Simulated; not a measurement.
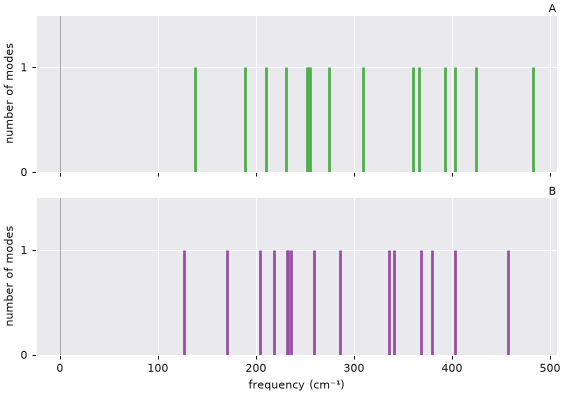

The figure compares two calculations of the zone-centre optical phonon frequencies (the three acoustic modes are left out). The first is for Al₂Ru, space group Fddd (No. 70).

Structure:
```yaml
crystal:
  lattice:
    - [0.00000, 3.95698, 4.36002]
    - [2.33485, 0.00000, 4.36002]
    - [2.33485, 3.95698, 0.00000]
  atoms:
    - { symbol: Al, position: [0.07922, 0.42078, 0.07922] }
    - { symbol: Al, position: [0.42078, 0.07922, 0.42078] }
    - { symbol: Al, position: [0.17078, 0.82922, 0.17078] }
    - { symbol: Al, position: [0.82922, 0.17078, 0.82922] }
    - { symbol: Ru, position: [0.75000, 0.75000, 0.75000] }
    - { symbol: Ru, position: [0.50000, 0.50000, 0.50000] }
```

Method: harmonic phonon frequencies at the zone centre with atoms at rest in the given cell, without the long-range term of polar modes, the three translations left out, imaginary frequencies are negative; plane waves with PAW datasets, Γ-centred k mesh. Level: PBEsol, no spin polarisation.

wave cutoff 420 eV; k mesh 10×10×10; occupations Gaussian; smearing width 0.01 eV; volume relative to the relaxed cell 0.98; phonon method linear response.

In the second, the cell is expanded by 4.1 % in volume, to 13.98 Å³/atom, with its shape relaxed.

Which of A and B is the second calculation, and what did the change do?

Answer. B. The highest mode falls from 482.6 to 457.6 cm⁻¹ (−5.2 %) and the lowest optical mode falls from 138.2 to 127.0 cm⁻¹ (−8.1 %). The shift of the highest mode amounts to a Grüneisen parameter of 1.33.

For both, limits of the calculation: a crossing between the sampled k points may be missed.

Run times: two timed runs behind this (PBEsol phonon) took 2.7 min of wall time each, on 2 threads of Intel Xeon Platinum 8488C (Sapphire Rapids). Launch command: `dft run input.yaml --threads 2 --pin off --max-ram 7168MiB --backend cpu --events-out ev --progress --plain --runs-dir out`. The hosts were shared with other jobs. The program was a development build.
